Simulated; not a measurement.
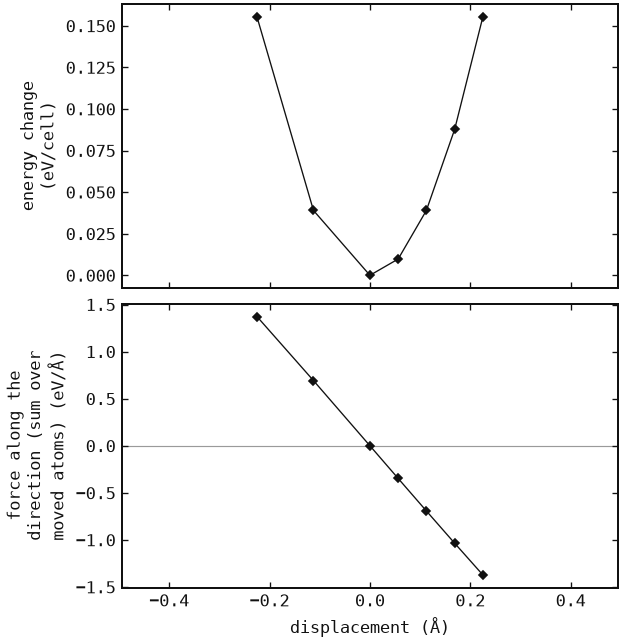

Plotted: energy change and force along the direction (sum over moved atoms) against displacement for CdTe, space group F-43m (No. 216).

Structure:
```
CELL_PARAMETERS angstrom
6.48934 0.00000 0.00000
0.00000 -6.48934 0.00000
0.00000 0.00000 -6.48934
ATOMIC_POSITIONS crystal
Cd 0.00000 0.00000 0.00000
Cd 0.50000 0.50000 0.00000
Cd 0.50000 0.00000 0.50000
Cd 0.00000 0.50000 0.50000
Te 0.75000 0.75000 0.75000
Te 0.25000 0.25000 0.75000
Te 0.25000 0.75000 0.25000
Te 0.75000 0.25000 0.25000
```

Computed with an electronic-structure code: one atom of a crystal moved along a line, all else fixed, by plane-wave density functional theory with PAW datasets, free energies less that of the undisturbed cell; scalar-relativistic. Level: PBEsol, no spin polarisation.

- wave cutoff: 420 eV
- k mesh: 4×4×4
- occupations: Gaussian
- smearing width: 0.05 eV
- k shift: (0, 0, 0) (mesh steps)
- start: relaxed
- moved atom: 5
- direction: (0, 0, 1) (Cartesian unit vector)

The points at displacement −0.3375, −0.1125, 0.225 and 0.45 follow from computed ones by symmetry.

The points at displacement −0.4500 Å, −0.3375 Å, 0.2813 Å, 0.3375 Å, 0.3938 Å and 0.4500 Å are left out of the plot. What values does the calculation give there?

```csv
displacement (Å),energy change (eV/cell),force along the direction (sum over moved atoms) (eV/Å)
-0.4500,0.6089,2.63
-0.3375,0.3467,2.02
0.2813,0.2419,-1.70
0.3375,0.3467,-2.02
0.3938,0.4694,-2.33
0.4500,0.6089,-2.63
```

Run times: 9 of the runs behind this (PBEsol single point; inputs of 8 atoms) took 6.2 to 14 s of wall time each (median 9.9 s), on one thread of AMD EPYC 9R45 (Zen 5). Launch command: `dft run input.yaml --threads 1 --pin off --max-ram 2560MiB --backend cpu --events-out ev --progress --plain --runs-dir out`. The hosts were shared with other jobs. The program was a development build.
